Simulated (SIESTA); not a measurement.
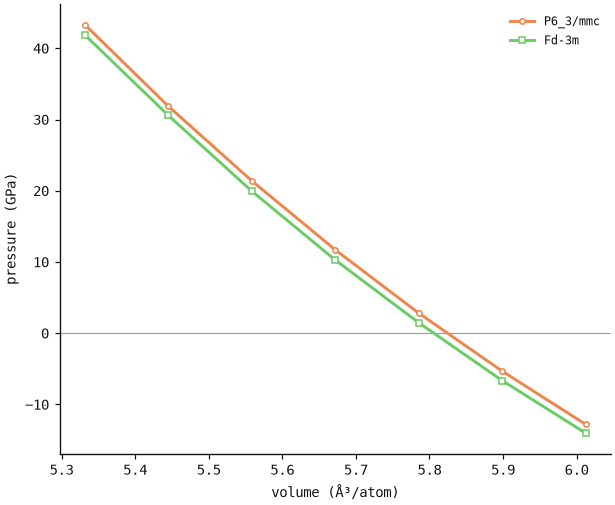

The picture above shows the pressure against volume, with one curve for each structure, for C.

Calculation (SIESTA 5.4.2): DFT in numerical atomic orbitals with pseudopotentials, no spin polarisation; energies at scaled volumes of the given cell, shape and fractions fixed, counted from the fit's minimum, third-order Birch-Murnaghan fit. Level: PBE.

- occupations: Fermi–Dirac
- smearing width: 0.05 eV
- potentials: PseudoDojo 0.4 standard, converted to PSML, two zetas on semicore shells

Settings that differ: P6_3/mmc: k mesh 12×12×7; Fd-3m: k mesh 13×13×13.

Give the values behind the plot as a table.

P6_3/mmc:
```tsv
volume (Å³/atom)	pressure (GPa)
5.3318	43.31
5.4452	31.86
5.5587	21.38
5.6721	11.70
5.7856	2.80
5.8990	-5.34
6.0124	-12.81
```

Fd-3m:
```tsv
volume (Å³/atom)	pressure (GPa)
5.3315	41.89
5.4450	30.59
5.5584	19.96
5.6718	10.29
5.7853	1.48
5.8987	-6.64
6.0122	-14.03
```

Caveats: mulliken charges mean little with such far-reaching orbitals; the atomic fractions, and in a volume scan the shape, are frozen while scaling, which makes layered, chain and framework solids too stiff.

Cost: of two timed runs behind this (PBE equation of state; inputs of 2 to 4 atoms), the shorter took 12 min of wall time and the longer 18 min, on one thread of Intel Xeon at 2.5 GHz (Skylake/Cascade Lake) or Intel Xeon at 2.7 GHz. The hosts were shared with other jobs.
